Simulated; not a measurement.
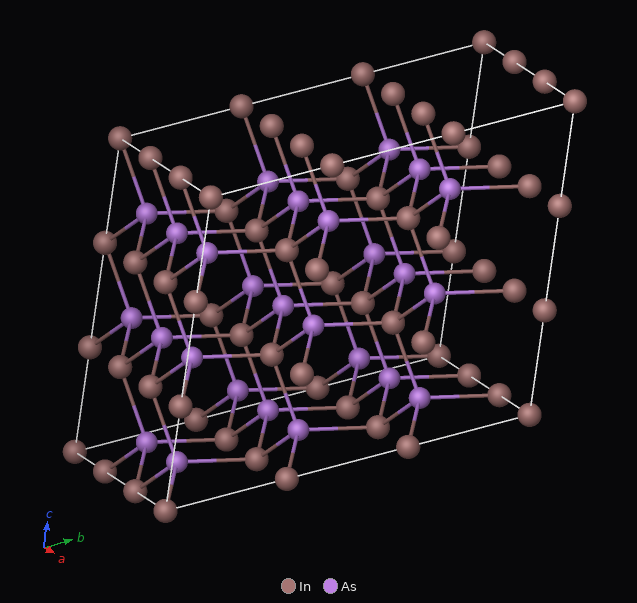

A ball-and-stick rendering, viewed slightly off an axis. Lines trace the edges of the simulation cell.

Cell dimensions are a = 12.804 Å, b = 12.804 Å, c = 12.804 Å, α = 60.00°, β = 60.00°, γ = 60.00°.

The composition is In₂₇As₂₆.

> What are the crystal system and the lattice centring?

Face-centred cubic.

> Which atoms are bonded to As?

Four In in a tetrahedral arrangement at about 2.6 Å.

> Describe the bonded network.

The bonds build a three-dimensional framework.

The model was built from a structure as deposited in the Crystallography Open Database, repeated into a supercell with a point defect put in. Earlier steps of the study, as a rule a relaxation of our own, may have changed the cell and positions, so they can lie some per cent off the listed ones. A calculation with the program used it as input.

At this level of theory the run's own cell isn't at rest (compressed, at 4 GPa), so its distances can differ from those at equilibrium, the more so the softer the solid.

The run behind this (53 atoms in its input) needed 1.8 min (wall time) on 4 threads of Arm Neoverse V2, with a peak memory of 6.2 GiB. The host was shared, so the time is rough. The program was a development build.
